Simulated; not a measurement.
Run report: IrO$_{2}$, geometry relaxation

IrO$_{2}$ (P4₂/mnm, 6 atoms in the cell), computed with DFT PBE, scalar-relativistic, plane waves, PAW, no spin polarisation.

The structure was made by swapping elements on the sites of another compound; it need not be a known phase. It belongs to a series of runs on one base structure; here: Hf -> Ir on all its sites, cell and atoms relaxed.

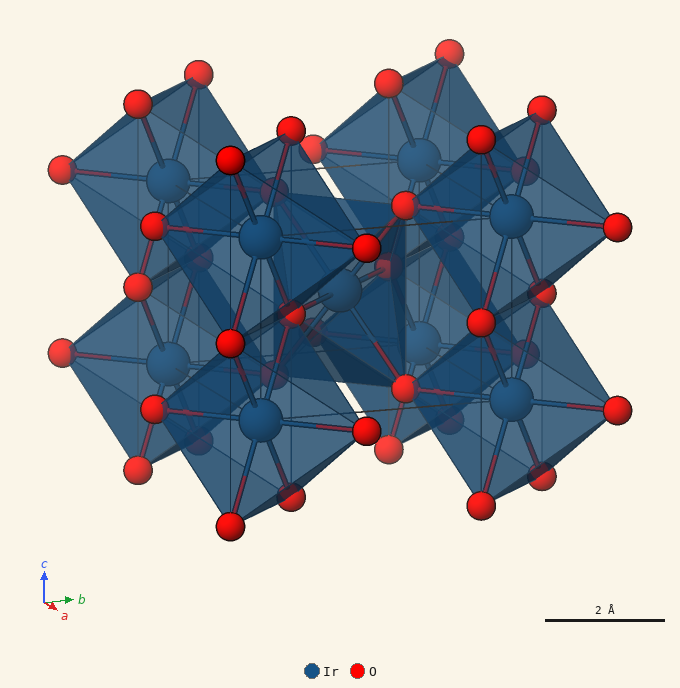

The input geometry (polyhedral view of the cell of the calculation, seen slightly off an axis; polyhedra are completed across the faces of the cell).

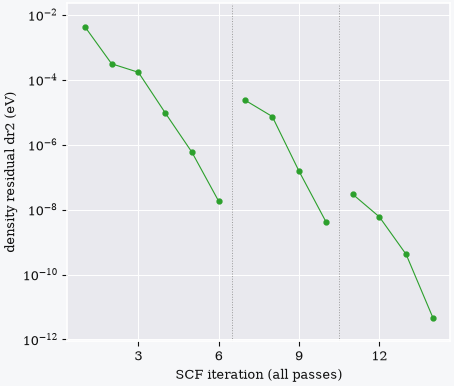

Convergence of the self-consistent field: density residual dr2 against the SCF iteration. The dotted lines part the SCF passes of the relaxation: geometry steps, rejected trials and re-solves on a re-selected basis. The passes take 6, 4 and 4 iterations.

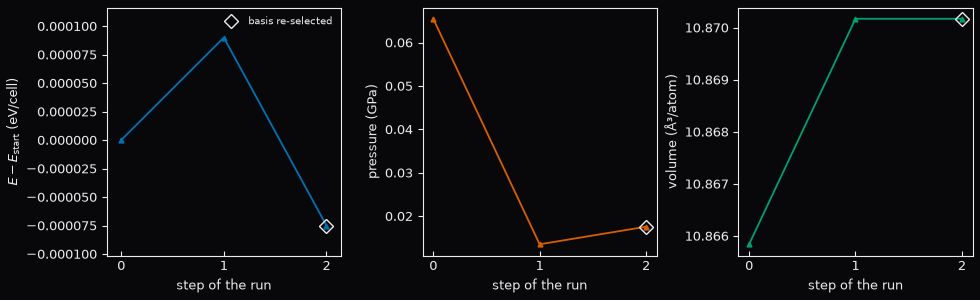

Progress of the relaxation, step by step (the first geometry is step 0 here and step 1 in the log). No atom moves by more than 0.005 Å relative to the cell. The space group stays P4_2/mnm (No. 136). Over 1 geometry step the energy rises by 0.1 meV per cell of the calculation. The largest force component goes from 0.0092 to under 0.0001 eV/Å. Pressure: 0.07 GPa at the start and 0.02 GPa at the end. A last SCF at the same geometry on a re-selected plane-wave basis shifts the energy by −0.2 meV per cell of the calculation. (Atoms are counted from 1 in the order of the input.)

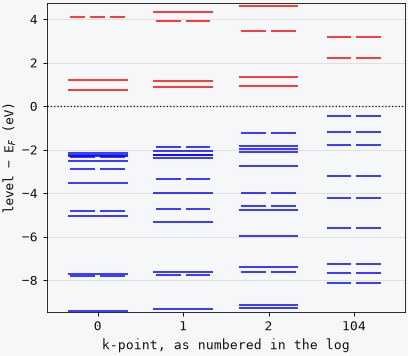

Kohn–Sham levels near the Fermi level (dotted) at the few k-points that the log prints; levels within 0.02 eV of each other stand side by side. The system is metallic on the full mesh.

The input and output of the run follow.

### Input file
```yaml
crystal:
  lattice:
    - [4.5267968295, 0.0, 0.0]
    - [0.0, 4.5267968295, 0.0]
    - [0.0, 0.0, 3.1815038229]
  atoms:
    - { symbol: Ir, position: [0.0, 0.0, 0.0] }
    - { symbol: Ir, position: [0.5, 0.5, 0.5] }
    - { symbol: O, position: [0.1914493894, 0.8085506106, 0.5] }
    - { symbol: O, position: [0.3085506106, 0.3085506106, 0.0] }
    - { symbol: O, position: [0.6914493894, 0.6914493894, 0.0] }
    - { symbol: O, position: [0.8085506106, 0.1914493894, 0.5] }
basis:
  ecutwfc: 420
kpoints:
  mp_grid: { grid: [8, 8, 12] }
hamiltonian:
  xc: pbe
scf:
  occupations: { method: gaussian, width: 0.1 }
output:
  forces: true
  stress: true
  eigenvalues: true
relax:
  adjacent_minimum: "off"
  f_tol: 0.01
  max_steps: 60
  cell: { stress_tol: 0.1 }
```

Run as:
```bash
dft run input.yaml --threads 1 --pin off --max-ram 2560MiB --backend cpu --events-out ev --progress --plain --runs-dir out
```

### Output
```
Engine: dft, x86_64-unknown-linux-gnu
Pseudopotentials: kind: paw
Pseudopotential: Ir, paw, valence charge 17, recommended cutoff 420 eV (normal), Ir.paw
Pseudopotential: O, paw, valence charge 6, recommended cutoff 420 eV (normal), O.paw
Functional definition: PBE
  parameter kappa = 0.804
  parameter beta = 0.06672455060314922
  exchange = pbe_x(kappa = kappa, mu = beta*pi^2/3)
  correlation = pbe_c(beta = beta)
Crystal: 6 atoms, lattice volume = 65.195 Å³
Basis set: ecut = 420 eV, 1251 PW (Γ), exchange–correlation on 64×64×48 points (8 copies of the dense FFT grid, shifted against one another)
Bands: 35, of which v1, the nominal top of the filled ones, is band 29 counted from 1 (28 counted from 0)
Symmetry: 16 space group operations
Space group: P42/mnm (ITA 136), of the structure as read, at distance tolerance 4.0e-5 Å
k-points: 105 of 768
Non-local potential: Ir, projectors of the file, l = 0: 3, l = 1: 2, l = 2: 2, l = 3: 1
Non-local potential: O, projectors of the file, l = 0: 2, l = 1: 2, l = 2: 1
PAW form: soft (Blöchl's): semilocal exchange-correlation on the pseudo side does not see the compensation charge
PAW one-centre angular grid: Ir, 590 points (default); XC on 64 Gauss nodes
PAW one-centre angular grid: O, 110 points (default); XC on 64 Gauss nodes
Initial density: superposition of atomic densities (neutral atoms: chi_scale 0, normalization atom), corrected by the library's trained network
Initial wavefunctions: pseudopotential atomic-orbital guess
Functional: x = pbe(κ = 0.804, μ = 0.2195149727645171), c = pbe(β = 0.06672455060314922)
SCF iter   1: F=—  HF=-26135.259485 eV  |F-HF|=—  |Δ(HF+E_count)|=         —  Δρ=3.33e-3  dr2=4.36e-3  ethr=1.77e-3  ⟨swp⟩=5.7  Hψ=13861  notcnv=0  defer=4
preconditioner: auto → LDOS  [metal: Δε(μ)=0.008 eV  Ē_g=10.877 eV  σ=0.100 eV  W_gap=0.05  n_scr=18 (ndim 8)  ℏωp=29.8 eV  f_vac=0.033  D(μ)=2.60/eV (n_scr^D=18)  β→1.0]
SCF iter   2: F=—  HF=-26135.262175 eV  |F-HF|=—  |Δ(HF+E_count)|=   2.69e-3  Δρ=1.27e-3  dr2=3.13e-4  ethr=7.52e-6  ⟨swp⟩=2.0  Hψ=6765  notcnv=0  defer=4
SCF iter   3: F=—  HF=-26135.262186 eV  |F-HF|=—  |Δ(HF+E_count)|=   1.09e-5  Δρ=4.93e-4  dr2=1.71e-4  ethr=5.39e-7  ⟨swp⟩=2.0  Hψ=6126  notcnv=0  defer=4
SCF iter   4: F=—  HF=-26135.262154 eV  |F-HF|=—  |Δ(HF+E_count)|=   3.13e-5  Δρ=1.59e-4  dr2=9.66e-6  ethr=2.94e-7  ⟨swp⟩=2.5  Hψ=5422  notcnv=0  defer=4
SCF iter   5: F=—  HF=-26135.262013 eV  |F-HF|=—  |Δ(HF+E_count)|=   1.41e-4  Δρ=3.33e-5  dr2=5.87e-7  ethr=1.66e-8  ⟨swp⟩=2.8  Hψ=6367  notcnv=0  defer=4
SCF iter   6: F=-26135.262013 eV  HF=-26135.262013 eV  |F-HF|=1.14e-8  |Δ(HF+E_count)|=   7.99e-8  Δρ=6.85e-6  dr2=1.81e-8  ethr=1.72e-10  ⟨swp⟩=7.9  Hψ=14544  notcnv=0
SCF 1 converged in 6 iterations: F = -26135.262013 eV  dr2 = 1.81e-8
  greatest PAW one-centre occupation: 1.000 electrons in one spin orbital (limit 2), on the Ir atom at site 1 (counted from 0), in its partial waves of l = 0
relax step   1: F+E_penalty+E_count = -26135.26201304 eV  Δ(F+E_penalty+E_count) = +0.000e0 eV  max|allowed force component| = 9.157e-3 eV/Å  Δτ_max = 0.0000 Å  P = +0.065 GPa  Ω = 65.195 Å³  (6 SCF iters, dr2 threshold 1.00e-7 eV, accepted)
Crystal: 6 atoms, lattice volume = 65.221 Å³
Initial density: handed on by an earlier stage of this run
Initial wavefunctions: those handed on with the density
iter 1 solved again at ethr=2.14e-8 eV; its pass at ethr=3.10e-3 eV (dr2=1.24e-5 eV) is discarded
SCF iter   1: F=—  HF=-26135.262064 eV  |F-HF|=—  |Δ(HF+E_count)|=         —  Δρ=3.34e-4  dr2=2.32e-5  ethr=2.14e-8  ⟨swp⟩=3.1  Hψ=17286  notcnv=0
preconditioner: auto → LDOS  [metal: Δε(μ)=0.004 eV  Ē_g=10.886 eV  σ=0.100 eV  W_gap=0.03  n_scr=18 (ndim 8)  ℏωp=29.8 eV  f_vac=0.033  D(μ)=2.59/eV (n_scr^D=18)  β→1.0]
SCF iter   2: F=—  HF=-26135.261926 eV  |F-HF|=—  |Δ(HF+E_count)|=   1.38e-4  Δρ=1.37e-4  dr2=7.42e-6  ethr=2.14e-8  ⟨swp⟩=2.0  Hψ=6715  notcnv=0
SCF iter   3: F=—  HF=-26135.261923 eV  |F-HF|=—  |Δ(HF+E_count)|=   2.94e-6  Δρ=2.30e-5  dr2=1.53e-7  ethr=1.28e-8  ⟨swp⟩=2.0  Hψ=6264  notcnv=0
SCF iter   4: F=-26135.261923 eV  HF=-26135.261923 eV  |F-HF|=2.22e-9  |Δ(HF+E_count)|=   2.96e-8  Δρ=3.49e-6  dr2=4.31e-9  ethr=8.04e-11  ⟨swp⟩=4.2  Hψ=12386  notcnv=0
SCF 2 converged in 4 iterations: F = -26135.261923 eV  dr2 = 4.31e-9
  greatest PAW one-centre occupation: 1.000 electrons in one spin orbital (limit 2), on the Ir atom at site 0 (counted from 0), in its partial waves of l = 0
relax step   2: F+E_penalty+E_count = -26135.26192314 eV  Δ(F+E_penalty+E_count) = +8.990e-5 eV  max|allowed force component| = 9.621e-5 eV/Å  Δτ_max = 0.0010 Å  P = +0.014 GPa  Ω = 65.221 Å³  energy of the carried Pulay correction = -1.390e-4 eV  (4 SCF iters, dr2 threshold 4.66e-8 eV, accepted)
Initial wavefunctions: pseudopotential atomic-orbital guess (no wavefunctions were taken with the density)
iter 1 solved again at ethr=4.76e-8 eV; its pass at ethr=3.10e-3 eV (dr2=2.76e-5 eV) is discarded
SCF iter   1: F=—  HF=-26135.262218 eV  |F-HF|=—  |Δ(HF+E_count)|=         —  Δρ=3.63e-5  dr2=3.01e-8  ethr=4.76e-8  ⟨swp⟩=3.7  Hψ=24310  notcnv=0
preconditioner: auto → LDOS  [metal: Δε(μ)=0.005 eV  Ē_g=10.886 eV  σ=0.100 eV  W_gap=0.03  n_scr=18 (ndim 8)  ℏωp=29.8 eV  f_vac=0.033  D(μ)=2.59/eV (n_scr^D=18)  β→1.0]
SCF iter   2: F=—  HF=-26135.262088 eV  |F-HF|=—  |Δ(HF+E_count)|=   1.29e-4  Δρ=4.08e-6  dr2=5.99e-9  ethr=5.18e-11  ⟨swp⟩=2.5  Hψ=6948  notcnv=0
SCF iter   3: F=—  HF=-26135.262088 eV  |F-HF|=—  |Δ(HF+E_count)|=   2.22e-9  Δρ=1.29e-6  dr2=4.18e-10  ethr=1.03e-11  ⟨swp⟩=2.0  Hψ=5768  notcnv=0
SCF iter   4: F=-26135.262088 eV  HF=-26135.262088 eV  |F-HF|=4.37e-11  |Δ(HF+E_count)|=   1.09e-9  Δρ=1.77e-7  dr2=4.66e-12  ethr=1.00e-12  ⟨swp⟩=4.7  Hψ=13078  notcnv=0
SCF 3 converged in 4 iterations: F = -26135.262088 eV  dr2 = 4.66e-12
relax step   3: F+E_penalty+E_count = -26135.26208847 eV  Δ(F+E_penalty+E_count) = -1.653e-4 eV  max|allowed force component| = 9.668e-5 eV/Å  Δτ_max = 0.0000 Å  P = +0.018 GPa  Ω = 65.221 Å³  stress off target by 8.82e-2 GPa  SCF on the basis re-selected at this cell (its energy is not comparable with the rows above)  (4 SCF iters)
basis re-selected at this cell: Δ(F+E_penalty+E_count) = -1.653e-4 eV, ΔP = +0.004 GPa vs the last step (what re-selecting the basis moved, of the pressure what is left beyond the Pulay correction that the steps carried, after the strain that the cell walked since its last selection, with what the two solves' SCF thresholds leave and, on support functions, any second-order correction that the steps lacked; it is no measure of the basis error at this ecutwfc). This SCF's stress stands 8.82e-2 GPa from its target on what of the cell is left free (relax.cell.stress_tol is 1.00e-1 GPa) and its largest allowed force component is 9.67e-5 eV/Å (relax.f_tol is 1.00e-2 eV/Å): within both
SCF converged after 4 iterations
Free energy (F): -26135.262088 eV
Harris-Foulkes:  -26135.262088 eV  (|F-HF|=4.37e-11)
Internal energy: -26135.249148 eV  (E = F + TS)
E sigma→0 (E₀):  -26135.255618 eV
Entropy (-TS):   -0.012941 eV (-2.157 meV/atom)
Fermi energy:    14.063310 eV
--- Per-component energies (eV) ---
  E_band       = -476.647175
  E_kinetic    = 1938.697942
  E_local      = -4507.617852  (includes V_loc(G=0)·N_el)
  E_nonlocal   = 338.784544
  E_hartree    = 1663.320677
  E_xc         = -824.664898
  E_vxc        = -968.413402  (∫ρ·V_xc dr)
  E_paw        = -19078.164357  (= ΣΔE_a)
  E_vpaw       = -604.749765  (= ΣTr[D̂ρ^β])
  E_aug_tail   = 0.010047  (compensation charges beyond the density's cutoff)
  E_ewald      = -5665.615251
  E_smearing   = -0.012941  (= −TS)
  E_closure    = -0.000000  (closes the sum)
  Σ components = -26135.262088   (vs F -26135.262088, Δ=0.00e0)
--- Forces (eV/Å), atoms counted from 1 ---
  atom   1  Ir    -0.00000000    -0.00000000     0.00000000
  atom   2  Ir     0.00000000     0.00000000     0.00000000
  atom   3  O     -0.00009668     0.00009668     0.00000000
  atom   4  O      0.00009668     0.00009668     0.00000000
  atom   5  O     -0.00009668    -0.00009668     0.00000000
  atom   6  O      0.00009668    -0.00009668     0.00000000
  max |Σ_I F_I| component: 6.94e-18 eV/Å
--- Stress (GPa, compression-positive) ---
       -0.017734       0.000000       0.000000
        0.000000      -0.017734       0.000000
        0.000000       0.000000       0.088177
  P = ⅓ Tr σ = 0.0176 GPa (0.176 kbar)
--- Band table (eV; the first three rows and the last of 105) ---
  k-point 0: bands = ["-79.2717", "-79.2703", "-36.2539", "-36.2539", "-36.1466", "-36.1320", "-35.9952", "-35.9952", "-6.9909", "-5.8185", "-4.7795", "-4.7795", "4.4087", "4.6626", "6.2431", "6.2431", "6.3670", "8.9926", "9.2501", "9.2501", "10.5130", "11.1787", "11.1787", "11.5284", "11.7077", "11.7077", "11.7545", "11.8181", "11.9130", "14.7871", "15.2697", "18.1585", "18.1585", "18.1624", "19.6531"]
  k-point 1: bands = ["-79.2715", "-79.2702", "-36.2534", "-36.2534", "-36.1533", "-36.1392", "-35.9943", "-35.9943", "-6.9259", "-5.7826", "-4.8166", "-4.8166", "4.5031", "4.7314", "6.2903", "6.2903", "6.4373", "8.7161", "9.3143", "9.3143", "10.0610", "10.7082", "10.7082", "11.6854", "11.8095", "11.8329", "11.9931", "12.1790", "12.1790", "14.9541", "15.1994", "17.9647", "17.9647", "18.3695", "19.5152"]
  k-point 2: bands = ["-79.2710", "-79.2698", "-36.2519", "-36.2519", "-36.1712", "-36.1587", "-35.9918", "-35.9918", "-6.7413", "-5.6884", "-4.9163", "-4.9163", "4.7772", "4.9252", "6.4263", "6.4263", "6.6468", "8.0847", "9.2724", "9.4746", "9.4746", "10.0921", "10.0921", "11.3203", "11.9606", "12.1041", "12.2232", "12.8066", "12.8066", "14.9962", "15.3806", "17.5219", "17.5219", "18.6710", "19.3956"]
  k-point 104: bands = ["-79.2685", "-79.2685", "-36.2464", "-36.2464", "-36.2410", "-36.2410", "-35.9821", "-35.9821", "-5.4857", "-5.4857", "-5.4030", "-5.4030", "5.9476", "5.9476", "6.3848", "6.3848", "6.7898", "6.7898", "8.4563", "8.4563", "9.8275", "9.8275", "10.8633", "10.8633", "12.2981", "12.2981", "12.8672", "12.8672", "13.5989", "13.5989", "16.2605", "16.2605", "17.2312", "17.2312", "23.3526"]
--- Relaxed structure (2 steps of the walk, 2 accepted, 1 SCFs on fresh bases) ---
  F+E_penalty+E_count = -26135.26208847 eV   max|allowed force component| = 9.668e-5 eV/Å   (the final SCF, on the basis selected at the relaxed cell)
  cell:  # Å, volume = 65.2210 Å³
    - [4.529357998364923, -2.707717487721557e-35, 0.0]
    - [-2.707717487721557e-35, 4.529357998364923, 0.0]
    - [0.0, 0.0, 3.179174338652623]
  atoms:
    - { symbol: Ir, position: [3.991793068850328e-21, 3.9917930688503226e-21, 0.0] }
    - { symbol: Ir, position: [0.5, 0.5, 0.5] }
    - { symbol: O, position: [0.19160827285461, 0.8083917271453901, 0.5] }
    - { symbol: O, position: [0.30839172714539004, 0.30839172714539004, 0.0] }
    - { symbol: O, position: [0.69160827285461, 0.69160827285461, 0.0] }
    - { symbol: O, position: [0.8083917271453901, 0.19160827285461, 0.5] }
```

### Trajectory as extended XYZ (Å, eV, eV/Å), 3 frames, from step=1 to step=3
```
6
Lattice="4.5268 0.0000 0.0000 0.0000 4.5268 0.0000 0.0000 0.0000 3.1815" Properties=species:S:1:pos:R:3:forces:R:3 step=1 energy=-26135.26201 pressure_GPa=0.07
Ir    0.0000    0.0000    0.0000    0.0000   0.0000   0.0000
Ir    2.2634    2.2634    1.5908    0.0000   0.0000   0.0000
O     0.8667    3.6601    1.5908    0.0092  -0.0092   0.0000
O     1.3967    1.3967    0.0000   -0.0092  -0.0092   0.0000
O     3.1301    3.1301    0.0000    0.0092   0.0092   0.0000
O     3.6601    0.8667    1.5908   -0.0092   0.0092   0.0000
6
Lattice="4.5294 0.0000 0.0000 0.0000 4.5294 0.0000 0.0000 0.0000 3.1792" Properties=species:S:1:pos:R:3:forces:R:3 step=2 energy=-26135.26192 pressure_GPa=0.01
Ir    0.0000    0.0000    0.0000    0.0000   0.0000   0.0000
Ir    2.2647    2.2647    1.5896    0.0000   0.0000   0.0000
O     0.8679    3.6615    1.5896   -0.0001   0.0001   0.0000
O     1.3968    1.3968    0.0000    0.0001   0.0001   0.0000
O     3.1325    3.1325    0.0000   -0.0001  -0.0001   0.0000
O     3.6615    0.8679    1.5896    0.0001  -0.0001   0.0000
6
Lattice="4.5294 0.0000 0.0000 0.0000 4.5294 0.0000 0.0000 0.0000 3.1792" Properties=species:S:1:pos:R:3:forces:R:3 step=3 energy=-26135.26209 pressure_GPa=0.02
Ir    0.0000    0.0000    0.0000    0.0000   0.0000   0.0000
Ir    2.2647    2.2647    1.5896    0.0000   0.0000   0.0000
O     0.8679    3.6615    1.5896   -0.0001   0.0001   0.0000
O     1.3968    1.3968    0.0000    0.0001   0.0001   0.0000
O     3.1325    3.1325    0.0000   -0.0001  -0.0001   0.0000
O     3.6615    0.8679    1.5896    0.0001  -0.0001   0.0000
```

### Summary

```json
{"quantity": "outcome", "value": "converged"}
{"quantity": "space group (tolerance 0.01 Å)", "value": "P4₂/mnm (136)"}
{"quantity": "electrons treated", "value": "58"}
{"quantity": "free energy", "value": "−26135.2621 eV"}
{"quantity": "Fermi energy", "value": "14.063 eV"}
{"quantity": "gap on the k-point mesh", "value": "none (metallic)"}
{"quantity": "pressure", "value": "0.02 GPa"}
{"quantity": "final volume", "value": "65.22 Å³"}
{"quantity": "largest force (length of the vector) at the end", "value": "under 0.001 eV/Å"}
{"quantity": "final cell", "value": "a = 4.529 Å, b = 4.529 Å, c = 3.179 Å, α = 90.00°, β = 90.00°, γ = 90.00°"}
{"quantity": "hardware", "value": "1 thread of Intel Xeon @ 2.50GHz (Skylake/Cascade Lake), 32 GiB of memory available, shared host"}
{"quantity": "wall time", "value": "34 s"}
{"quantity": "peak memory", "value": "0.52 GiB"}
```

Spin–orbit coupling is left out, which matters for Ir.
